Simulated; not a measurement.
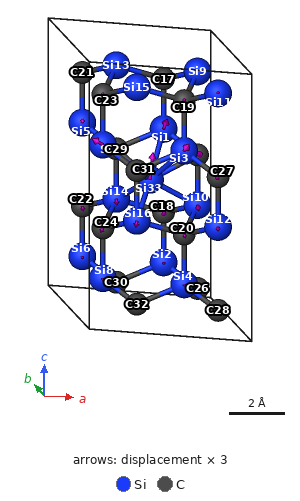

A relaxation of a defect cell of composition Si17C16. The starting structure is drawn; purple arrows show the displacements, magnified 3 times.

The picture is a ball-and-stick view of the cell of the calculation (origin shifted), seen slightly off an axis.

Case: Si interstitial, charge +0, atoms relaxed.

The calculation used DFT PBE, scalar-relativistic, plane waves, PAW. Settings: plane-wave cutoff 420 eV; k-point mesh 2 × 2 × 2; occupations gaussian; smearing width 0.02 eV; no spin polarisation; atoms relaxed in a fixed cell; force threshold 0.02 eV/Å; at most 60 steps.

Atoms of which element are displaced furthest, and by how much?

Silicon: up to 0.35 Å, against 0.11 Å for carbon.

Describe the change and its energy.

After 10 geometry steps the energy has fallen by 2.358 eV per cell of the calculation. Largest force component: 5.5 eV/Å at the start, 0.009 eV/Å at the end. The atom that moves furthest is a Si atom (0.35 Å roughly along +c). By element the largest moves are Si 0.35 Å, C 0.11 Å. The cell doesn't change. Some distances before and after: C–Si 2.469 → 2.821 Å, C–Si 2.462 → 2.766 Å, Si–Si 2.051 → 2.352 Å, C–Si 2.520 → 2.820 Å. Among the angles between lasting bonds that change: C–Si–Si 129.2° → 117.0°, C–Si–Si 128.1° → 117.0°, C–Si–Si 168.1° → 158.2°.

Limits of the set-up: the k-point mesh may be coarse for a cell with partly filled bands; the periodic images lie only 6.2 Å apart, so the values are limited by the cell's size.

Cost: a run of the PBE relaxation behind this (33 atoms in its input) took 59 s of wall time on 4 threads of Arm Neoverse V1, with a peak memory of 1.1 GiB. The command was `dft run input.yaml --threads 4 --pin off --max-ram 8192MiB --backend cpu --events-out ev --progress --plain --runs-dir out`. The host was shared with other jobs. The program was a development build.
